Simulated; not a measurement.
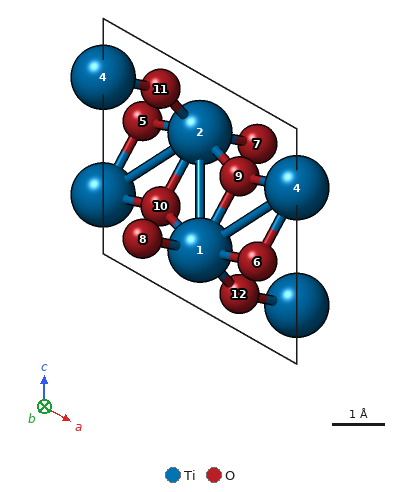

**Figure 1.** The starting structure (ball-and-stick view of the cell of the calculation, along the b axis; atoms are numbered from 1 in the order of the input).

## Geometry relaxation, with input and output: TiO₂ (part 1 of 3)

The run: geometry relaxation of TiO₂ (C2/c, 12 atoms in the cell). Method and program: DFT, PBE, plane waves, PAW, no spin polarisation.

The structure derives from a Materials Project entry. Some settings of this run were made unusual or wrong on purpose. Figures and captions count atoms from 1; the log counts them from 0 in places.

Input file
```yaml
crystal:
  lattice:
    - [4.32829556, 0.0, -0.05463307]
    - [0.0, 4.29804867, 0.0]
    - [-2.21189168, 0.0, 3.99604538]
  atoms:
    - { symbol: Ti, position: [0.5, 0.3773070582, 0.25] }
    - { symbol: Ti, position: [0.5, 0.6226929418, 0.75] }
    - { symbol: Ti, position: [0.0, 0.8773070582, 0.25] }
    - { symbol: Ti, position: [0.0, 0.1226929418, 0.75] }
    - { symbol: O, position: [0.2036633991, 0.8720290967, 0.6593666284] }
    - { symbol: O, position: [0.7963366009, 0.1279709033, 0.3406333716] }
    - { symbol: O, position: [0.7963366009, 0.8720290967, 0.8406333716] }
    - { symbol: O, position: [0.2036633991, 0.1279709033, 0.1593666284] }
    - { symbol: O, position: [0.7036633991, 0.3720290967, 0.6593666284] }
    - { symbol: O, position: [0.2963366009, 0.6279709033, 0.3406333716] }
    - { symbol: O, position: [0.2963366009, 0.3720290967, 0.8406333716] }
    - { symbol: O, position: [0.7036633991, 0.6279709033, 0.1593666284] }
basis:
  ecutwfc: 420
kpoints:
  mp_grid: { grid: [6, 6, 6] }
hamiltonian:
  xc: pbe
scf:
  occupations: { method: gaussian, width: 0.02 }
  max_iter: 75
output:
  forces: true
  eigenvalues: true
  stress: true
relax:
  adjacent_minimum: "off"
  f_tol: 0.008
  max_steps: 40
```

Machine: 1 thread of AMD EPYC (Zen 3), 64 GiB of memory available, shared host.

Launch command:
```bash
dft run input.yaml --threads 1 --pin off --max-ram 2560MiB --backend cpu --events-out ev --progress --plain --runs-dir out
```

Log
```
Warning: output.stress: scf.convergence.dr2_threshold = 6.4e-8 eV (the default of a walk held to its f_tol) is looser than the 1.2e-9 eV advised for a printed stress (1e-10 eV for each atom of the cell: 12). What an SCF threshold leaves in a stress goes as its square root, and in the free energy as the threshold itself, and one threshold admits the most on a small cell: of the crystals measured, under no hybrid functional and no lock of the moments, on runs that ended without the residual-converged pass, on stresses that held no estimate of that error, the worst erred by over 100 MPa in a component at 1e-7 eV an atom and by under 5 at 1e-10. Every solve of this run answers to scf.convergence.dr2_threshold, and the tensor of one is reported: a single SCF on the reported geometry and on this run's grids (its basis.xc_grid and basis.ecutrho_ratio typed), with scf.convergence.dr2_threshold at 1.2e-9 eV or tighter, prints it and tightens no other solve. Else set scf.convergence.dr2_threshold to 1.2e-9 eV or tighter. The threshold is an SCF's pass mark: one that does not reach it within its budget of iterations ends unconverged, or closes short of it on a stop that the run arms, and scf.convergence.dr2_threshold's page says what that costs each kind of run
The last accepted step is kept in [file] (removed where the run ends without a failure and the disk answers)
Engine: dft, x86_64-unknown-linux-gnu
Pseudopotentials: kind: paw
Pseudopotential: Ti, paw, valence charge 12, recommended cutoff 420 eV (normal), Ti.paw
Pseudopotential: O, paw, valence charge 6, recommended cutoff 420 eV (normal), O.paw
Functional definition: PBE
  parameter kappa = 0.804
  parameter beta = 0.06672455060314922
  exchange = pbe_x(kappa = kappa, mu = beta*pi^2/3)
  correlation = pbe_c(beta = beta)
Crystal: 12 atoms, lattice volume = 73.820 Å³
Basis set: ecut = 420 eV, 1457 PW (Γ), exchange–correlation on 60×60×64 points (8 copies of the dense FFT grid, shifted against one another)
Bands: 60, of which v1, the nominal top of the filled ones, is band 48 counted from 1 (47 counted from 0)
Symmetry: 8 space group operations
Space group: C2/c (ITA 15), of the structure as read, at distance tolerance 4.2e-5 Å
k-points: 80 of 216
Non-local potential: Ti, projectors of the file, l = 0: 3, l = 1: 2, l = 2: 3, l = 3: 1
Non-local potential: O, projectors of the file, l = 0: 2, l = 1: 2, l = 2: 1
PAW form: soft (Blöchl's): semilocal exchange-correlation on the pseudo side does not see the compensation charge
PAW one-centre angular grid: Ti, 590 points (default); XC on 64 Gauss nodes
PAW one-centre angular grid: O, 110 points (default); XC on 64 Gauss nodes
Initial density: superposition of atomic densities (neutral atoms: chi_scale 0, normalization atom), corrected by the library's trained network
Initial wavefunctions: pseudopotential atomic-orbital guess
Functional: x = pbe(κ = 0.804, μ = 0.2195149727645171), c = pbe(β = 0.06672455060314922)
SCF iter   1: F=—  HF=-14496.309020 eV  |F-HF|=—  |Δ(HF+E_count)|=         —  Δρ=3.29e-2  dr2=4.94e-1  ethr=1.77e-3  ⟨swp⟩=6.8  Hψ=18235  notcnv=0  defer=64
preconditioner: auto → Resta (q_TF=auto, 2.850 Å⁻¹)  ε∞=4.7  [insulator: Δε(μ)=1.725 eV  Ē_g=21.202 eV  σ=0.020 eV  W_gap=1.00  n_scr=24 (ndim 8)  ℏωp=40.5 eV  f_vac=0.015  D(μ)=0.00/eV (n_scr^D=0)  ε∞_Penn≈4.7]
SCF iter   2: F=—  HF=-14496.171389 eV  |F-HF|=—  |Δ(HF+E_count)|=   1.38e-1  Δρ=1.58e-2  dr2=1.16e-1  ethr=5.15e-4  ⟨swp⟩=3.2  Hψ=8140  notcnv=0  defer=393
SCF iter   3: F=—  HF=-14496.137386 eV  |F-HF|=—  |Δ(HF+E_count)|=   3.40e-2  Δρ=3.54e-3  dr2=7.42e-3  ethr=1.20e-4  ⟨swp⟩=2.1  Hψ=7519  notcnv=0  defer=393
SCF iter   4: F=—  HF=-14496.136682 eV  |F-HF|=—  |Δ(HF+E_count)|=   7.04e-4  Δρ=1.32e-3  dr2=7.52e-4  ethr=7.73e-6  ⟨swp⟩=2.1  Hψ=7577  notcnv=0  defer=393
SCF iter   5: F=—  HF=-14496.137698 eV  |F-HF|=—  |Δ(HF+E_count)|=   1.02e-3  Δρ=2.28e-4  dr2=2.66e-5  ethr=7.84e-7  ⟨swp⟩=2.0  Hψ=7230  notcnv=0  defer=393
SCF iter   6: F=—  HF=-14496.137724 eV  |F-HF|=—  |Δ(HF+E_count)|=   2.57e-5  Δρ=5.40e-5  dr2=1.78e-6  ethr=2.77e-8  ⟨swp⟩=2.3  Hψ=7974  notcnv=0  defer=393
SCF iter   7: F=-14496.137725 eV  HF=-14496.137725 eV  |F-HF|=2.44e-8  |Δ(HF+E_count)|=   1.34e-6  Δρ=1.04e-5  dr2=4.77e-8  ethr=1.67e-9  ⟨swp⟩=10.6  Hψ=19912  notcnv=0
SCF 1 converged in 7 iterations: F = -14496.137725 eV  dr2 = 4.77e-8
  greatest PAW one-centre occupation: 1.005 electrons in one spin orbital (limit 2), on the Ti atom at site 3 (counted from 0), in its partial waves of l = 1
relax step   1: F+E_penalty+E_count = -14496.13772516 eV  Δ(F+E_penalty+E_count) = +0.000e0 eV  max|allowed force component| = 6.918e0 eV/Å  Δτ_max = 0.0000 Å  (7 SCF iters, dr2 threshold 1.60e-6 eV, accepted)
Initial density: handed on by an earlier stage of this run
Initial wavefunctions: those handed on with the density
iter 1 solved again at ethr=5.84e-5 eV; its pass at ethr=3.10e-3 eV (dr2=5.60e-2 eV) is discarded
SCF iter   1: F=—  HF=-14497.564546 eV  |F-HF|=—  |Δ(HF+E_count)|=         —  Δρ=1.17e-2  dr2=5.70e-2  ethr=5.84e-5  ⟨swp⟩=2.0  Hψ=15178  notcnv=0  defer=403
preconditioner: auto → Resta (q_TF=auto, 2.850 Å⁻¹)  ε∞=4.7  [insulator: Δε(μ)=1.601 eV  Ē_g=21.050 eV  σ=0.020 eV  W_gap=1.00  n_scr=24 (ndim 8)  ℏωp=40.5 eV  f_vac=0.000  D(μ)=0.00/eV (n_scr^D=0)  ε∞_Penn≈4.7]
SCF iter   2: F=—  HF=-14497.544893 eV  |F-HF|=—  |Δ(HF+E_count)|=   1.97e-2  Δρ=5.45e-3  dr2=1.37e-2  ethr=5.84e-5  ⟨swp⟩=3.0  Hψ=7433  notcnv=0  defer=403
SCF iter   3: F=—  HF=-14497.538839 eV  |F-HF|=—  |Δ(HF+E_count)|=   6.05e-3  Δρ=5.82e-4  dr2=1.06e-4  ethr=1.42e-5  ⟨swp⟩=2.0  Hψ=7497  notcnv=0  defer=403
SCF iter   4: F=—  HF=-14497.538850 eV  |F-HF|=—  |Δ(HF+E_count)|=   1.10e-5  Δρ=1.06e-4  dr2=4.84e-6  ethr=1.11e-7  ⟨swp⟩=2.0  Hψ=7861  notcnv=0  defer=403
iter 5 did not close the SCF: its close was put off for the readings that it lacked (scf_convergence_deferred on its scf_iter line)
SCF iter   5: F=-14497.538851 eV  HF=-14497.538851 eV  |F-HF|=1.01e-7  |Δ(HF+E_count)|=   6.78e-7  Δρ=2.01e-5  dr2=1.95e-7  ethr=5.04e-9  ⟨swp⟩=2.0  Hψ=7902  notcnv=0  defer=403
SCF iter   6: F=-14497.538851 eV  HF=-14497.538851 eV  |F-HF|=5.83e-9  |Δ(HF+E_count)|=   1.22e-7  Δρ=3.15e-6  dr2=5.55e-9  ethr=2.03e-10  ⟨swp⟩=7.3  Hψ=15785  notcnv=0
SCF 2 converged in 6 iterations: F = -14497.538851 eV  dr2 = 5.55e-9
[... from here on the iterations of each SCF are left out, up to the last one ...]
relax step   2: F+E_penalty+E_count = -14497.53885100 eV  Δ(F+E_penalty+E_count) = -1.401e0 eV  max|allowed force component| = 4.508e0 eV/Å  Δτ_max = 0.0303 Å  (6 SCF iters, dr2 threshold 1.00e-4 eV, accepted)
preconditioner: auto → Resta (q_TF=auto, 2.850 Å⁻¹)  ε∞=4.8  [insulator: Δε(μ)=1.371 eV  Ē_g=20.924 eV  σ=0.020 eV  W_gap=1.00  n_scr=24 (ndim 8)  ℏωp=40.5 eV  f_vac=0.000  D(μ)=0.00/eV (n_scr^D=0)  ε∞_Penn≈4.8]
SCF 3 converged in 6 iterations: F = -14498.788096 eV  dr2 = 5.16e-8
relax step   3: F+E_penalty+E_count = -14498.78809592 eV  Δ(F+E_penalty+E_count) = -1.249e0 eV  max|allowed force component| = 8.076e-1 eV/Å  Δτ_max = 0.0600 Å  (6 SCF iters, dr2 threshold 1.00e-4 eV, accepted)
preconditioner: auto → Resta (q_TF=auto, 2.850 Å⁻¹)  ε∞=4.8  [insulator: Δε(μ)=1.360 eV  Ē_g=20.893 eV  σ=0.020 eV  W_gap=1.00  n_scr=24 (ndim 8)  ℏωp=40.5 eV  f_vac=0.000  D(μ)=0.00/eV (n_scr^D=0)  ε∞_Penn≈4.8]
SCF 4 converged in 6 iterations: F = -14498.820957 eV  dr2 = 9.71e-9
relax step   4: F+E_penalty+E_count = -14498.82095722 eV  Δ(F+E_penalty+E_count) = -3.286e-2 eV  max|allowed force component| = 1.766e0 eV/Å  Δτ_max = 0.0192 Å  (6 SCF iters, dr2 threshold 4.08e-5 eV, accepted)
preconditioner: auto → Resta (q_TF=auto, 2.850 Å⁻¹)  ε∞=4.8  [insulator: Δε(μ)=1.622 eV  Ē_g=20.915 eV  σ=0.020 eV  W_gap=1.00  n_scr=24 (ndim 8)  ℏωp=40.5 eV  f_vac=0.000  D(μ)=0.00/eV (n_scr^D=0)  ε∞_Penn≈4.8]
SCF 5 converged in 6 iterations: F = -14498.916648 eV  dr2 = 1.82e-8
relax step   5: F+E_penalty+E_count = -14498.91664833 eV  Δ(F+E_penalty+E_count) = -9.569e-2 eV  max|allowed force component| = 2.408e0 eV/Å  Δτ_max = 0.0270 Å  (6 SCF iters, dr2 threshold 1.00e-4 eV, accepted)
preconditioner: auto → Resta (q_TF=auto, 2.850 Å⁻¹)  ε∞=4.8  [insulator: Δε(μ)=2.578 eV  Ē_g=20.832 eV  σ=0.020 eV  W_gap=1.00  n_scr=24 (ndim 8)  ℏωp=40.5 eV  f_vac=0.000  D(μ)=0.00/eV (n_scr^D=0)  ε∞_Penn≈4.8]
SCF 6 converged in 6 iterations: F = -14501.598763 eV  dr2 = 1.06e-7
relax step   6: F+E_penalty+E_count = -14501.59876310 eV  Δ(F+E_penalty+E_count) = -2.682e0 eV  max|allowed force component| = 2.815e0 eV/Å  Δτ_max = 0.1506 Å  (6 SCF iters, dr2 threshold 1.00e-4 eV, accepted)
preconditioner: auto → Resta (q_TF=auto, 2.850 Å⁻¹)  ε∞=4.9  [insulator: Δε(μ)=1.093 eV  Ē_g=20.583 eV  σ=0.020 eV  W_gap=1.00  n_scr=24 (ndim 8)  ℏωp=40.5 eV  f_vac=0.000  D(μ)=0.00/eV (n_scr^D=0)  ε∞_Penn≈4.9]
SCF 7 converged in 6 iterations: F = -14506.926689 eV  dr2 = 1.58e-7
relax step   7: F+E_penalty+E_count = -14506.92668878 eV  Δ(F+E_penalty+E_count) = -5.328e0 eV  max|allowed force component| = 2.547e0 eV/Å  Δτ_max = 0.1954 Å  (6 SCF iters, dr2 threshold 1.00e-4 eV, accepted)
preconditioner: auto → Resta (q_TF=auto, 2.850 Å⁻¹)  ε∞=4.9  [insulator: Δε(μ)=0.472 eV  Ē_g=20.458 eV  σ=0.020 eV  W_gap=1.00  n_scr=24 (ndim 8)  ℏωp=40.5 eV  f_vac=0.000  D(μ)=0.00/eV (n_scr^D=0)  ε∞_Penn≈4.9]
SCF 8 converged in 6 iterations: F = -14511.952409 eV  dr2 = 1.62e-7
relax step   8: F+E_penalty+E_count = -14511.95240927 eV  Δ(F+E_penalty+E_count) = -5.026e0 eV  max|allowed force component| = 2.617e0 eV/Å  Δτ_max = 0.2000 Å  (6 SCF iters, dr2 threshold 1.00e-4 eV, accepted)
preconditioner: auto → Resta (q_TF=auto, 2.850 Å⁻¹)  ε∞=5.0  [insulator: Δε(μ)=0.219 eV  Ē_g=20.256 eV  σ=0.020 eV  W_gap=1.00  n_scr=24 (ndim 8)  ℏωp=40.5 eV  f_vac=0.000  D(μ)=0.00/eV (n_scr^D=0)  ε∞_Penn≈5.0]
SCF 9 converged in 6 iterations: F = -14514.188034 eV  dr2 = 1.39e-7
relax step   9: F+E_penalty+E_count = -14514.18803371 eV  Δ(F+E_penalty+E_count) = -2.236e0 eV  max|allowed force component| = 2.832e0 eV/Å  Δτ_max = 0.0822 Å  (6 SCF iters, dr2 threshold 1.00e-4 eV, accepted)
preconditioner: auto → Kerker (q_TF=auto, 2.850 Å⁻¹)  [metal: Δε(μ)=0.025 eV  Ē_g=19.911 eV  σ=0.020 eV  W_gap=0.50  n_scr=24 (ndim 8)  ℏωp=40.5 eV  f_vac=0.000  D(μ)=1.21/eV (n_scr^D=8)]
preconditioner: auto → Resta (q_TF=auto, 2.850 Å⁻¹)  ε∞=5.1  [insulator: Δε(μ)=0.036 eV  Ē_g=19.913 eV  σ=0.020 eV  W_gap=0.74  n_scr=24 (ndim 8)  ℏωp=40.5 eV  f_vac=0.000  D(μ)=1.24/eV (n_scr^D=8)  ε∞_Penn≈5.1]
SCF 10 converged in 6 iterations: F = -14516.580637 eV  dr2 = 1.37e-7
relax step  10: F+E_penalty+E_count = -14516.58063679 eV  Δ(F+E_penalty+E_count) = -2.393e0 eV  max|allowed force component| = 2.663e0 eV/Å  Δτ_max = 0.0953 Å  (6 SCF iters, dr2 threshold 1.00e-4 eV, accepted)
preconditioner: auto → Resta (q_TF=auto, 2.850 Å⁻¹)  ε∞=5.3  [insulator: Δε(μ)=0.617 eV  Ē_g=19.452 eV  σ=0.020 eV  W_gap=1.00  n_scr=24 (ndim 8)  ℏωp=40.5 eV  f_vac=0.000  D(μ)=0.00/eV (n_scr^D=0)  ε∞_Penn≈5.3]
SCF 11 converged in 6 iterations: F = -14519.542346 eV  dr2 = 2.51e-7
relax step  11: F+E_penalty+E_count = -14519.54234608 eV  Δ(F+E_penalty+E_count) = -2.962e0 eV  max|allowed force component| = 2.345e0 eV/Å  Δτ_max = 0.1956 Å  (6 SCF iters, dr2 threshold 1.00e-4 eV, accepted)
preconditioner: auto → Resta (q_TF=auto, 2.850 Å⁻¹)  ε∞=5.5  [insulator: Δε(μ)=0.294 eV  Ē_g=19.083 eV  σ=0.020 eV  W_gap=1.00  n_scr=24 (ndim 8)  ℏωp=40.5 eV  f_vac=0.000  D(μ)=0.00/eV (n_scr^D=0)  ε∞_Penn≈5.5]
SCF 12 converged in 6 iterations: F = -14520.094774 eV  dr2 = 2.24e-8
relax step  12: F+E_penalty+E_count = -14520.09477379 eV  Δ(F+E_penalty+E_count) = -5.524e-1 eV  max|allowed force component| = 4.030e-1 eV/Å  Δτ_max = 0.1092 Å  (6 SCF iters, dr2 threshold 1.00e-4 eV, accepted)
preconditioner: auto → Resta (q_TF=auto, 2.850 Å⁻¹)  ε∞=5.5  [insulator: Δε(μ)=0.294 eV  Ē_g=19.113 eV  σ=0.020 eV  W_gap=1.00  n_scr=24 (ndim 8)  ℏωp=40.5 eV  f_vac=0.000  D(μ)=0.00/eV (n_scr^D=0)  ε∞_Penn≈5.5]
SCF 13 converged in 6 iterations: F = -14520.136141 eV  dr2 = 1.18e-8
relax step  13: F+E_penalty+E_count = -14520.13614109 eV  Δ(F+E_penalty+E_count) = -4.137e-2 eV  max|allowed force component| = 9.103e-2 eV/Å  Δτ_max = 0.0300 Å  (6 SCF iters, dr2 threshold 1.02e-5 eV, accepted)
preconditioner: auto → Resta (q_TF=auto, 2.850 Å⁻¹)  ε∞=5.5  [insulator: Δε(μ)=0.282 eV  Ē_g=19.109 eV  σ=0.020 eV  W_gap=1.00  n_scr=24 (ndim 8)  ℏωp=40.5 eV  f_vac=0.000  D(μ)=0.00/eV (n_scr^D=0)  ε∞_Penn≈5.5]
SCF 14 converged in 6 iterations: F = -14520.138555 eV  dr2 = 3.72e-10
relax step  14: F+E_penalty+E_count = -14520.13855468 eV  Δ(F+E_penalty+E_count) = -2.414e-3 eV  max|allowed force component| = 1.369e-2 eV/Å  Δτ_max = 0.0057 Å  (6 SCF iters, dr2 threshold 5.18e-7 eV, accepted)
```

The run behind this (12 atoms in its input) took 4 min of wall time on one thread of AMD EPYC 7R43 (Zen 3). The machine was shared with other jobs. The program was a development build.
